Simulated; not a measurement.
## Run report: SiC, geometry relaxation (part 1 of 3)

The run: geometry relaxation of SiC (slab, 16 atoms in the cell). Method and program: DFT PBE, scalar-relativistic, plane waves, PAW, no spin polarisation.

The structure derives from a Materials Project entry. The input holds or restrains some coordinates.

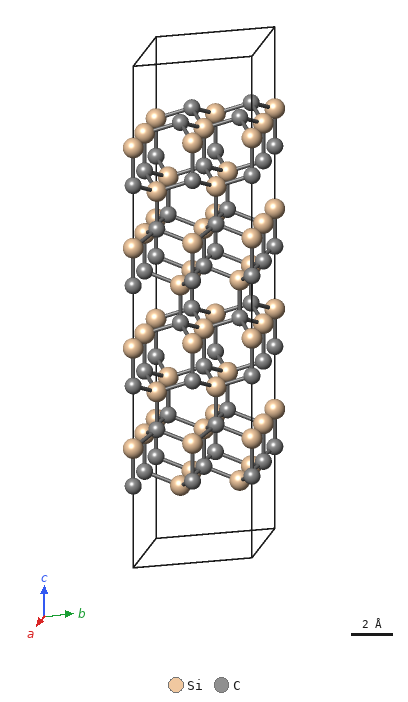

**Figure 1.** The structure as given in the input (ball-and-stick view of the 2 × 2 repeat of the cell, with the vacuum cut short, seen slightly off an axis). An atom can appear more than once, as a periodic image. Near neighbours in the periodic cell (some may lie outside the picture): Si has 3 C at 1.90 Å; C has 4 Si at 1.89 to 1.90 Å; Si has 4 C at 1.89 to 1.90 Å; C has 3 Si at 1.89 Å.

Input:
```yaml
crystal:
  lattice:
    - [3.0941201807, 0.0, 0.0]
    - [-1.5470600904, 2.6795866789, 0.0]
    - [0.0, 0.0, 35.3539904571]
  atoms:
    - { symbol: Si, position: [0.3333333333, 0.6666666667, 0.2404254764] }
    - { symbol: C, position: [0.0, 0.0, 0.2583621595] }
    - { symbol: Si, position: [0.0, 0.0, 0.3120693168] }
    - { symbol: C, position: [0.6666666667, 0.3333333333, 0.3298066642] }
    - { symbol: Si, position: [0.6666666667, 0.3333333333, 0.3836814296] }
    - { symbol: C, position: [0.0, 0.0, 0.4016181126] }
    - { symbol: Si, position: [0.0, 0.0, 0.4553252699] }
    - { symbol: C, position: [0.3333333333, 0.6666666667, 0.4730626173] }
    - { symbol: Si, position: [0.3333333333, 0.6666666667, 0.5269373827] }
    - { symbol: C, position: [0.0, 0.0, 0.5448740658] }
    - { symbol: Si, position: [0.0, 0.0, 0.598581223] }
    - { symbol: C, position: [0.6666666667, 0.3333333333, 0.6163185704] }
    - { symbol: Si, position: [0.6666666667, 0.3333333333, 0.6701933358] }
    - { symbol: C, position: [0.0, 0.0, 0.6881300189] }
    - { symbol: Si, position: [0.0, 0.0, 0.7418371761] }
    - { symbol: C, position: [0.3333333333, 0.6666666667, 0.7595745236] }
basis:
  ecutwfc: 420
kpoints:
  mp_grid: { grid: [9, 9, 1] }
hamiltonian:
  xc: pbe
scf:
  occupations: { method: gaussian, width: 0.05 }
output:
  forces: true
  eigenvalues: true
  write_density: true
  write_potential: true
  elf: true
  volumetric_format: npy
relax:
  adjacent_minimum: "off"
  f_tol: 0.03
  max_steps: 70
  constraints: [{ sites: [0, 1, 2, 3, 4, 5, 6, 7] }]
efield:
  axis: 3
  dipole_correction: true
```

Run on 2 threads of Intel Xeon (Sapphire Rapids), 32 GiB of memory available, shared host.

Launch command:
```bash
dft run input.yaml --threads 2 --pin off --max-ram 5120MiB --backend cpu --events-out ev --progress --plain --runs-dir out
```

The program's output:
```
Engine: dft, x86_64-unknown-linux-gnu
Pseudopotentials: kind: paw
Pseudopotential: Si, paw, valence charge 4, recommended cutoff 420 eV (normal), Si.paw
Pseudopotential: C, paw, valence charge 4, recommended cutoff 420 eV (normal), C.paw
Functional definition: PBE
  parameter kappa = 0.804
  parameter beta = 0.06672455060314922
  exchange = pbe_x(kappa = kappa, mu = beta*pi^2/3)
  correlation = pbe_c(beta = beta)
Crystal: 16 atoms, lattice volume = 293.119 Å³
Basis set: ecut = 420 eV, 5699 PW (Γ), exchange–correlation on 48×48×480 points (8 copies of the dense FFT grid, shifted against one another)
Bands: 48, of which v1, the nominal top of the filled ones, is band 32 counted from 1 (31 counted from 0)
Symmetry: 6 space group operations
Space group: P3m1 (ITA 156), of the structure as read, at distance tolerance 6.6e-5 Å
k-points: 12 of 81 (time reversal used)
Non-local potential: Si, projectors of the file, l = 0: 2, l = 1: 2, l = 2: 2
Non-local potential: C, projectors of the file, l = 0: 2, l = 1: 2, l = 2: 1
PAW form: soft (Blöchl's): semilocal exchange-correlation on the pseudo side does not see the compensation charge
PAW one-centre angular grid: Si, 110 points (default); XC on 64 Gauss nodes
PAW one-centre angular grid: C, 110 points (default); XC on 64 Gauss nodes
Initial density: superposition of atomic densities (neutral atoms: chi_scale 0, normalization atom), corrected by the library's trained network
Initial wavefunctions: pseudopotential atomic-orbital guess
Functional: x = pbe(κ = 0.804, μ = 0.2195149727645171), c = pbe(β = 0.06672455060314922)
SCF iter   1: F=—  HF=-7093.360080 eV  |F-HF|=—  |Δ(HF+E_count)|=         —  Δρ=2.61e-2  dr2=8.46e1  ethr=1.77e-3  p=-0.147 e·Å  D=-9.08e-2 V/Å  ΔV_dip=3.21 eV  dr2_dipole=1.07e2  V_vac-E_F(+/−)=7.51/4.31 eV  ⟨swp⟩=9.2  Hψ=3627  notcnv=0  defer=59
efield: sawtooth ramp at fractional position 0.9500 (placed from the atoms, in the widest stretch of the axis that holds none; the zero of the levels goes with the place), width 0.1000; the density the first Hamiltonian is built on has a dipole p = -0.147 e·Å; the dipole correction subtracts the counter field D = -9.08e-2 V/Å, which shifts the + side's vacuum level by +3.21 eV against the − side's; the planar-averaged density in the ramp window peaks in size at 1.3e-4 e/Å³
preconditioner: auto → LDOS  [metal: Δε(μ)=0.015 eV  Ē_g=11.285 eV  σ=0.050 eV  W_gap=0.16  n_scr=22 (ndim 8)  ℏωp=17.4 eV  f_vac=0.380  D(μ)=4.70/eV (n_scr^D=18)  β→1.0]
SCF iter   2: F=—  HF=-9197.953846 eV  |F-HF|=—  |Δ(HF+E_count)|=    2.10e3  Δρ=3.48e-1  dr2=4.98e4  ethr=1.77e-3  p=6.449 e·Å  D=3.98e0 V/Å  ΔV_dip=-140.74 eV  dr2_dipole=4.59e4  V_vac-E_F(+/−)=-5.85/134.89 eV  ⟨swp⟩=44.9  Hψ=19036  notcnv=11  defer=178  recentre
SCF iter   3: F=—  HF=-7095.758636 eV  |F-HF|=—  |Δ(HF+E_count)|=    2.10e3  Δρ=2.68e-2  dr2=8.58e1  ethr=1.77e-3  p=0.042 e·Å  D=2.57e-2 V/Å  ΔV_dip=-0.91 eV  dr2_dipole=1.04e2  V_vac-E_F(+/−)=6.96/7.86 eV  ⟨swp⟩=18.6  Hψ=7396  notcnv=0  defer=126
SCF iter   4: F=—  HF=-7094.044252 eV  |F-HF|=—  |Δ(HF+E_count)|=    1.71e0  Δρ=2.48e-2  dr2=7.99e1  ethr=1.77e-3  p=-0.045 e·Å  D=-2.78e-2 V/Å  ΔV_dip=0.98 eV  dr2_dipole=9.74e1  V_vac-E_F(+/−)=6.87/5.88 eV  ⟨swp⟩=8.5  Hψ=1190  notcnv=0  defer=127
SCF iter   5: F=—  HF=-7093.360510 eV  |F-HF|=—  |Δ(HF+E_count)|=   6.84e-1  Δρ=2.56e-2  dr2=8.40e1  ethr=1.77e-3  p=-0.134 e·Å  D=-8.29e-2 V/Å  ΔV_dip=2.93 eV  dr2_dipole=1.06e2  V_vac-E_F(+/−)=7.15/4.22 eV  ⟨swp⟩=10.0  Hψ=1865  notcnv=0  defer=132
SCF iter   6: F=—  HF=-7092.955123 eV  |F-HF|=—  |Δ(HF+E_count)|=   4.05e-1  Δρ=4.97e-3  dr2=2.48e0  ethr=1.77e-3  p=-0.092 e·Å  D=-5.71e-2 V/Å  ΔV_dip=2.02 eV  dr2_dipole=2.81e0  V_vac-E_F(+/−)=6.90/4.88 eV  ⟨swp⟩=6.4  Hψ=1048  notcnv=0  defer=120
SCF iter   7: F=—  HF=-7092.975427 eV  |F-HF|=—  |Δ(HF+E_count)|=   2.03e-2  Δρ=1.17e-2  dr2=1.29e1  ethr=1.77e-3  p=-0.098 e·Å  D=-6.04e-2 V/Å  ΔV_dip=2.13 eV  dr2_dipole=1.61e1  V_vac-E_F(+/−)=6.81/4.68 eV  ⟨swp⟩=2.2  Hψ=645  notcnv=0  defer=116  recentre
SCF iter   8: F=—  HF=-7092.948086 eV  |F-HF|=—  |Δ(HF+E_count)|=   2.73e-2  Δρ=5.92e-3  dr2=1.50e0  ethr=1.77e-3  p=-0.091 e·Å  D=-5.64e-2 V/Å  ΔV_dip=1.99 eV  dr2_dipole=1.76e0  V_vac-E_F(+/−)=6.74/4.75 eV  ⟨swp⟩=1.8  Hψ=547  notcnv=0  defer=116
SCF iter   9: F=—  HF=-7092.964424 eV  |F-HF|=—  |Δ(HF+E_count)|=   1.63e-2  Δρ=1.18e-2  dr2=1.98e1  ethr=1.77e-3  p=-0.087 e·Å  D=-5.35e-2 V/Å  ΔV_dip=1.89 eV  dr2_dipole=2.40e1  V_vac-E_F(+/−)=6.62/4.73 eV  ⟨swp⟩=2.2  Hψ=514  notcnv=0  defer=114  recentre
SCF iter  10: F=—  HF=-7092.949097 eV  |F-HF|=—  |Δ(HF+E_count)|=   1.53e-2  Δρ=7.54e-3  dr2=8.29e0  ethr=1.77e-3  p=-0.082 e·Å  D=-5.09e-2 V/Å  ΔV_dip=1.80 eV  dr2_dipole=1.01e1  V_vac-E_F(+/−)=6.54/4.74 eV  ⟨swp⟩=1.5  Hψ=582  notcnv=0  defer=114
SCF iter  11: F=—  HF=-7092.937307 eV  |F-HF|=—  |Δ(HF+E_count)|=   1.18e-2  Δρ=4.19e-3  dr2=7.12e-1  ethr=1.77e-3  p=-0.088 e·Å  D=-5.46e-2 V/Å  ΔV_dip=1.93 eV  dr2_dipole=8.11e-1  V_vac-E_F(+/−)=6.51/4.58 eV  ⟨swp⟩=1.1  Hψ=513  notcnv=0  defer=113
SCF iter  12: F=—  HF=-7092.934792 eV  |F-HF|=—  |Δ(HF+E_count)|=   2.52e-3  Δρ=4.64e-3  dr2=1.69e0  ethr=1.11e-3  p=-0.093 e·Å  D=-5.72e-2 V/Å  ΔV_dip=2.02 eV  dr2_dipole=2.05e0  V_vac-E_F(+/−)=6.42/4.40 eV  ⟨swp⟩=2.0  Hψ=512  notcnv=0  defer=114  recentre
SCF iter  13: F=—  HF=-7092.937570 eV  |F-HF|=—  |Δ(HF+E_count)|=   2.78e-3  Δρ=4.67e-3  dr2=1.47e0  ethr=1.11e-3  p=-0.092 e·Å  D=-5.68e-2 V/Å  ΔV_dip=2.01 eV  dr2_dipole=1.76e0  V_vac-E_F(+/−)=6.47/4.46 eV  ⟨swp⟩=1.3  Hψ=468  notcnv=0  defer=113
SCF iter  14: F=—  HF=-7092.931739 eV  |F-HF|=—  |Δ(HF+E_count)|=   5.83e-3  Δρ=2.75e-3  dr2=2.76e-1  ethr=1.11e-3  p=-0.091 e·Å  D=-5.60e-2 V/Å  ΔV_dip=1.98 eV  dr2_dipole=3.01e-1  V_vac-E_F(+/−)=6.41/4.43 eV  ⟨swp⟩=1.3  Hψ=467  notcnv=0  defer=113
SCF iter  15: F=—  HF=-7092.927953 eV  |F-HF|=—  |Δ(HF+E_count)|=   3.79e-3  Δρ=1.32e-3  dr2=7.03e-2  ethr=4.32e-4  p=-0.098 e·Å  D=-6.05e-2 V/Å  ΔV_dip=2.14 eV  dr2_dipole=7.96e-2  V_vac-E_F(+/−)=6.40/4.26 eV  ⟨swp⟩=3.2  Hψ=683  notcnv=0  defer=116
SCF iter  16: F=—  HF=-7092.928375 eV  |F-HF|=—  |Δ(HF+E_count)|=   4.22e-4  Δρ=1.81e-3  dr2=4.10e-1  ethr=1.10e-4  p=-0.104 e·Å  D=-6.42e-2 V/Å  ΔV_dip=2.27 eV  dr2_dipole=4.95e-1  V_vac-E_F(+/−)=6.41/4.14 eV  ⟨swp⟩=2.9  Hψ=580  notcnv=0  defer=114  recentre
SCF iter  17: F=—  HF=-7092.927818 eV  |F-HF|=—  |Δ(HF+E_count)|=   5.57e-4  Δρ=6.71e-4  dr2=3.02e-2  ethr=1.10e-4  p=-0.104 e·Å  D=-6.42e-2 V/Å  ΔV_dip=2.27 eV  dr2_dipole=3.79e-2  V_vac-E_F(+/−)=6.44/4.17 eV  ⟨swp⟩=1.4  Hψ=501  notcnv=0  defer=113
SCF iter  18: F=—  HF=-7092.927792 eV  |F-HF|=—  |Δ(HF+E_count)|=   2.61e-5  Δρ=2.04e-4  dr2=2.07e-3  ethr=4.72e-5  p=-0.103 e·Å  D=-6.35e-2 V/Å  ΔV_dip=2.24 eV  dr2_dipole=1.81e-3  V_vac-E_F(+/−)=6.46/4.22 eV  ⟨swp⟩=1.9  Hψ=496  notcnv=0  defer=112
SCF iter  19: F=—  HF=-7092.927836 eV  |F-HF|=—  |Δ(HF+E_count)|=   4.45e-5  Δρ=1.22e-4  dr2=1.54e-3  ethr=3.23e-6  p=-0.103 e·Å  D=-6.38e-2 V/Å  ΔV_dip=2.26 eV  dr2_dipole=1.53e-3  V_vac-E_F(+/−)=6.47/4.21 eV  ⟨swp⟩=1.3  Hψ=577  notcnv=0  defer=112
SCF iter  20: F=—  HF=-7092.927829 eV  |F-HF|=—  |Δ(HF+E_count)|=   7.25e-6  Δρ=7.91e-5  dr2=4.23e-4  ethr=2.40e-6  p=-0.103 e·Å  D=-6.38e-2 V/Å  ΔV_dip=2.26 eV  dr2_dipole=3.70e-4  V_vac-E_F(+/−)=6.46/4.21 eV  ⟨swp⟩=1.1  Hψ=465  notcnv=0  defer=112
SCF iter  21: F=—  HF=-7092.927829 eV  |F-HF|=—  |Δ(HF+E_count)|=   1.61e-7  Δρ=6.14e-5  dr2=9.31e-5  ethr=6.61e-7  p=-0.103 e·Å  D=-6.37e-2 V/Å  ΔV_dip=2.25 eV  dr2_dipole=3.91e-5  V_vac-E_F(+/−)=6.46/4.21 eV  ⟨swp⟩=1.3  Hψ=513  notcnv=0  defer=112
SCF iter  22: F=—  HF=-7092.927830 eV  |F-HF|=—  |Δ(HF+E_count)|=   3.48e-7  Δρ=6.30e-5  dr2=2.70e-4  ethr=1.45e-7  p=-0.103 e·Å  D=-6.35e-2 V/Å  ΔV_dip=2.24 eV  dr2_dipole=2.72e-4  V_vac-E_F(+/−)=6.46/4.21 eV  ⟨swp⟩=1.8  Hψ=523  notcnv=0  defer=112  recentre
SCF iter  23: F=-7092.927813 eV  HF=-7092.927829 eV  |F-HF|=1.58e-5  |Δ(HF+E_count)|=   1.19e-6  Δρ=2.50e-5  dr2=1.55e-5  ethr=3.52e-8  p=-0.103 e·Å  D=-6.35e-2 V/Å  ΔV_dip=2.24 eV  dr2_dipole=2.35e-6  V_vac-E_F(+/−)=6.45/4.21 eV  ⟨swp⟩=43.2  Hψ=10520  notcnv=0
SCF 1 converged in 23 iterations: F = -7092.927813 eV  dr2 = 1.55e-5
  greatest PAW one-centre occupation: 0.661 electrons in one spin orbital (limit 2), on the C atom at site 15 (counted from 0), in its partial waves of l = 0
relax step   1: F+E_penalty+E_count = -7092.92781273 eV  Δ(F+E_penalty+E_count) = +0.000e0 eV  max|allowed force component| = 2.738e0 eV/Å  Δτ_max = 0.0000 Å  (23 SCF iters, dr2 threshold 2.25e-5 eV, accepted)
Initial density: handed on by an earlier stage of this run
Initial wavefunctions: those handed on with the density
```
